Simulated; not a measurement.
## PtTe$_{2}$: 7 runs along one coordinate

System: PtTe$_{2}$ (P-3m1, 3 atoms in the cell).
Method: DFT PBEsol, scalar-relativistic, plane waves, PAW, no spin polarisation.

The 7 runs differ only in the geometry, by a shift of atoms along one path in a fixed cell. The shift s is measured from run 4: Te2 moves along the Cartesian direction (0.00, 0.00, 1.00), and Te1 with it in fixed proportion. The structure derives from an entry of the Crystallography Open Database.

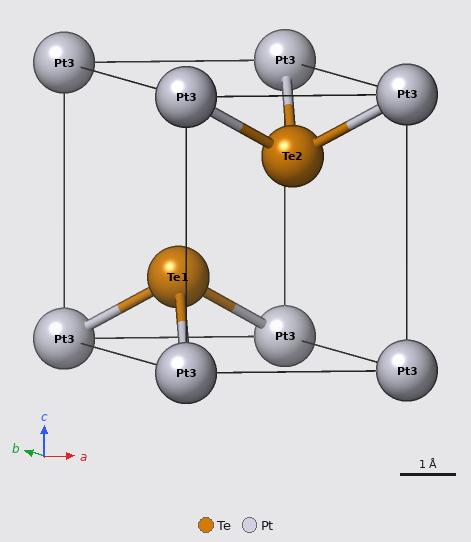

Figure 1. The structure of run 4 (ball-and-stick view of the cell of the calculation, seen at an oblique angle; atoms are numbered from 1 in the order of the input).

### Input of run 4
```yaml
crystal:
  lattice:
    - [4.0801819082, 0.0, 0.0]
    - [-2.0400909541, 3.5335411846, 0.0]
    - [0.0, 0.0, 5.1826632642]
  atoms:
    - { symbol: Te, position: [0.3333333333, 0.6666666667, 0.2620271481] }
    - { symbol: Te, position: [0.6666666667, 0.3333333333, 0.7379728519] }
    - { symbol: Pt, position: [0.0, 0.0, 0.0] }
basis:
  ecutwfc: 420
kpoints:
  mp_grid: { grid: [12, 12, 8] }
hamiltonian:
  xc: pbesol
scf:
  occupations: { method: gaussian, width: 0.15 }
output:
  forces: true
  stress: true
  eigenvalues: true
```

Command:
```bash
dft run input.yaml --threads 1 --pin off --max-ram 2048MiB --backend cpu --events-out ev --progress --plain --runs-dir out
```

Lattice vectors (Å) and fractional positions of run 4:
```
   4.080182    0.000000    0.000000
  -2.040091    3.533541    0.000000
   0.000000    0.000000    5.182663
Te  0.333333  0.666667  0.262027
Te  0.666667  0.333333  0.737973
Pt  0.000000  0.000000  0.000000
```

Run 3 differs from it as follows:
```diff
-    - { symbol: Te, position: [0.3333333333, 0.6666666667, 0.2620271481] }
-    - { symbol: Te, position: [0.6666666667, 0.3333333333, 0.7379728519] }
+    - { symbol: Te, position: [0.3333333333, 0.6666666667, 0.2829909477] }
+    - { symbol: Te, position: [0.6666666667, 0.3333333333, 0.7170090523] }
```

### Results, with one run withheld

| run | shift s of Te2 (Å) | free energy per atom, from the lowest run given (meV) | pressure (GPa) | force along the path (eV/Å) |
| --- | --- | --- | --- | --- |
| 1 | −0.3258 | 354.06 | −6.33 | 6.178 |
| 2 | −0.2172 | 169.34 | −7.12 | 4.104 |
| 3 | −0.1086 | ? | ? | ? |
| 4 | 0.0000 | 0.00 | −2.68 | 0.463 |
| 5 | 0.1086 | 25.49 | 2.15 | −1.966 |
| 6 | 0.2172 | 145.38 | 8.57 | −4.700 |
| 7 | 0.3258 | 360.56 | 16.11 | −7.221 |

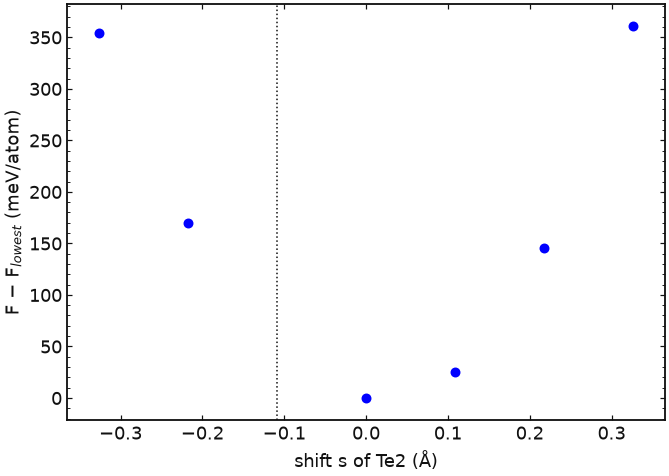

Figure 2. Free energy per atom of the runs given; the dotted line marks run 3.

Estimate the energy of run 3 from the others.

A cubic polynomial in the coordinate, fitted to the 6 runs given, misses them by at most 1.86 meV per atom. With x = s − 0.0181, it reads F = −2.8002 + 10.2 x + 3445 x² + 1166.9 x³ (meV per atom). At run 3 it gives 48.84 meV per atom, and the run itself gives 52.57. The slope of the fit gives a force −dF/ds of 2.420 eV/Å along the path (summed over the atoms that move), and the printed forces give 2.370 eV/Å. The fit has its minimum at s = 0.0166 Å. So low a polynomial doesn't follow these energies more closely.

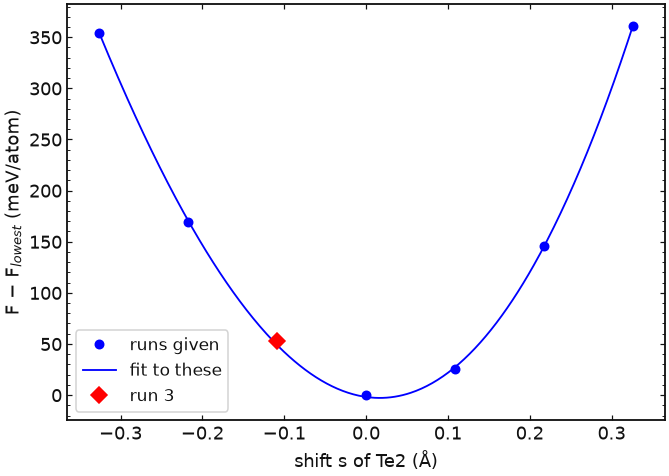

Figure 3. The fit and the withheld run.

### Output, shortened to warnings, some set-up lines, iterations and results (run 3)
```
Basis set: ecut = 420 eV, 1433 PW (Γ), exchange–correlation on 60×60×72 points (8 copies of the dense FFT grid, shifted against one another)
Symmetry: 12 space group operations
k-points: 131 of 1152
Initial density: superposition of atomic densities (neutral atoms: chi_scale 0, normalization atom), corrected by the library's trained network
[...]
SCF iter   1: F=—  HF=-26187.911585 eV  |F-HF|=—  |Δ(HF+E_count)|=         —  Δρ=5.02e-3  dr2=2.18e-2  ethr=1.77e-3  ⟨swp⟩=6.0  Hψ=16451  notcnv=0
SCF iter   2: F=—  HF=-26187.907304 eV  |F-HF|=—  |Δ(HF+E_count)|=   4.28e-3  Δρ=2.35e-3  dr2=5.26e-3  ethr=4.36e-5  ⟨swp⟩=2.1  Hψ=5565  notcnv=0
SCF iter   3: F=—  HF=-26187.906290 eV  |F-HF|=—  |Δ(HF+E_count)|=   1.01e-3  Δρ=4.84e-4  dr2=1.89e-4  ethr=1.05e-5  ⟨swp⟩=2.0  Hψ=4833  notcnv=0  defer=3
SCF iter   4: F=—  HF=-26187.906290 eV  |F-HF|=—  |Δ(HF+E_count)|=   3.98e-8  Δρ=1.40e-4  dr2=2.67e-5  ethr=3.78e-7  ⟨swp⟩=2.1  Hψ=6717  notcnv=0  defer=3
SCF iter   5: F=—  HF=-26187.906286 eV  |F-HF|=—  |Δ(HF+E_count)|=   3.70e-6  Δρ=5.26e-5  dr2=3.18e-6  ethr=5.34e-8  ⟨swp⟩=2.1  Hψ=4951  notcnv=0  defer=3
SCF iter   6: F=—  HF=-26187.906287 eV  |F-HF|=—  |Δ(HF+E_count)|=   6.95e-7  Δρ=1.49e-5  dr2=2.34e-7  ethr=6.36e-9  ⟨swp⟩=2.0  Hψ=5316  notcnv=0  defer=3
SCF iter   7: F=-26187.906287 eV  HF=-26187.906287 eV  |F-HF|=1.14e-9  |Δ(HF+E_count)|=   1.54e-8  Δρ=2.93e-6  dr2=5.53e-9  ethr=2.00e-10  ⟨swp⟩=7.5  Hψ=16395  notcnv=0
SCF 1 converged in 7 iterations: F = -26187.906287 eV  dr2 = 5.53e-9
SCF converged after 7 iterations
Free energy (F): -26187.906287 eV
Harris-Foulkes:  -26187.906287 eV  (|F-HF|=1.14e-9)
Internal energy: -26187.891399 eV  (E = F + TS)
E sigma→0 (E₀):  -26187.898843 eV
Entropy (-TS):   -0.014888 eV (-4.963 meV/atom)
Fermi energy:    13.096181 eV
--- Per-component energies (eV) ---
  E_band       = -715.814732
  E_kinetic    = 998.749502
  E_local      = -4332.082495  (includes V_loc(G=0)·N_el)
  E_nonlocal   = -413.003669
  E_hartree    = 2296.843219
  E_xc         = -506.962272
  E_vxc        = -510.635544  (∫ρ·V_xc dr)
  E_paw        = -18486.293977  (= ΣΔE_a)
  E_vpaw       = -1052.531497  (= ΣTr[D̂ρ^β])
  E_aug_tail   = -0.000235  (compensation charges beyond the density's cutoff)
  E_ewald      = -5746.178084
  E_core_change = 1.036612  (= ΣΔE_core)
  E_smearing   = -0.014888  (= −TS)
  E_closure    = 0.000000  (closes the sum)
  Σ components = -26187.906287   (vs F -26187.906287, Δ=0.00e0)
--- Forces (eV/Å), atoms counted from 1 ---
  atom   1  Te    -0.00000000     0.00000000    -1.18496780
  atom   2  Te     0.00000000     0.00000000     1.18496780
  atom   3  Pt     0.00000000     0.00000000     0.00000000
  max |Σ_I F_I| component: 1.05e-30 eV/Å
--- Stress (GPa, compression-positive) ---
       -5.754285       0.000000      -0.000000
        0.000000      -5.754285       0.000000
       -0.000000       0.000000      -5.942669
  P = ⅓ Tr σ = -5.8171 GPa (-58.171 kbar)
```

Notes: Spin–orbit coupling is left out, which matters for Pt.

Run times: 7 timed runs behind this (PBEsol single point; inputs of 3 atoms) needed 11 to 12 s of wall time each (median 11 s), on one thread of Arm Neoverse V2. The hosts were shared, and the program was a development build.
